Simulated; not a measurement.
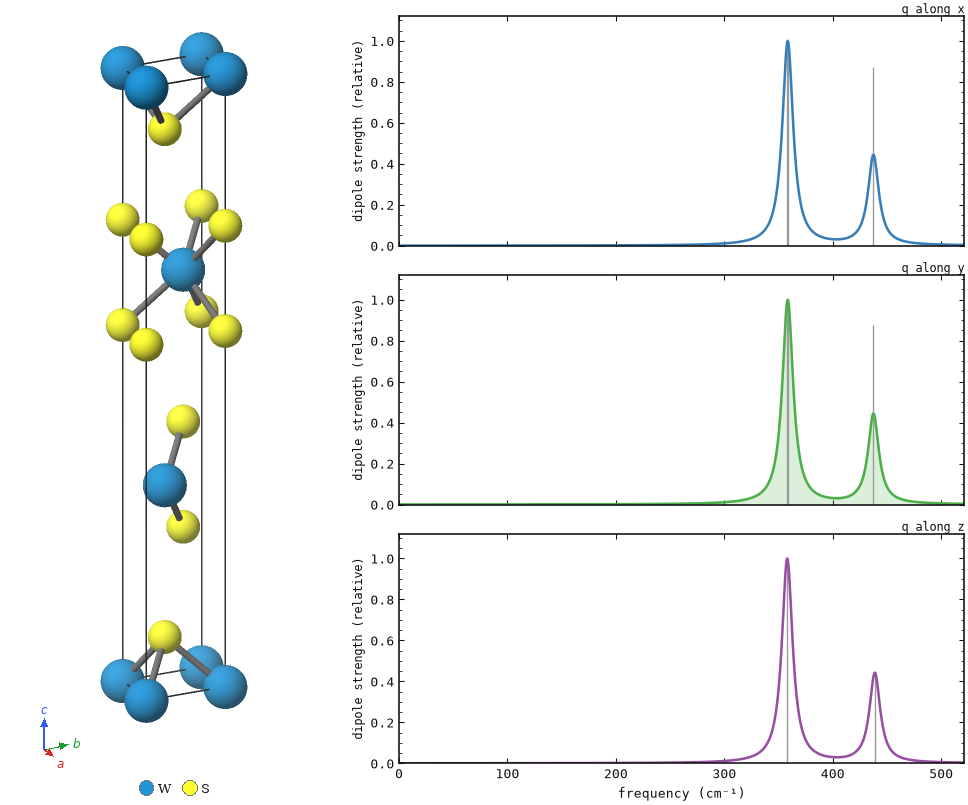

The picture above shows the polar optical modes, transverse and longitudinal, for each direction of approach to the zone centre for WS₂, space group R3m (No. 160). Lines are broadened by Lorentzians of 12 cm⁻¹ full width; each panel is scaled to its strongest line. The conventional cell is drawn beside the plot.

Starting cell:
```
CELL_PARAMETERS angstrom
1.56502 0.90356 6.05787
-1.56502 0.90356 6.05787
0.00000 -1.80713 6.05787
ATOMIC_POSITIONS crystal
W 0.00066 0.00066 0.00066
S 0.24818 0.24818 0.24818
S 0.41987 0.41987 0.41987
```

Calculation: optical phonons of an insulator on the approach to the zone centre along x, y and z with the field of polar modes, imaginary frequencies are negative; plane waves with PAW datasets. Level: LDA, no spin polarisation.

- wave cutoff: 420 eV
- k mesh: 12×12×12
- occupations: fixed
- pressure: 0 GPa

Question: Where do the polar lines stronger than 2 % of the strongest lie for each direction?

Answer: Along x the polar lines lie at 358.0, 358.9, 437.5 cm⁻¹; along y the polar lines lie at 358.0, 358.9, 437.5 cm⁻¹; along z the polar lines lie at 358.0, 438.8 cm⁻¹.

Cost: the LDA phonon run behind this took 13 min of wall time on one thread of Arm Neoverse V2, with a peak memory of 1.7 GiB. Launch command: `dft run input.yaml --threads 1 --pin off --max-ram 3072MiB --backend cpu --events-out ev --progress --plain --runs-dir out`. The host was shared, and the program was a development build.
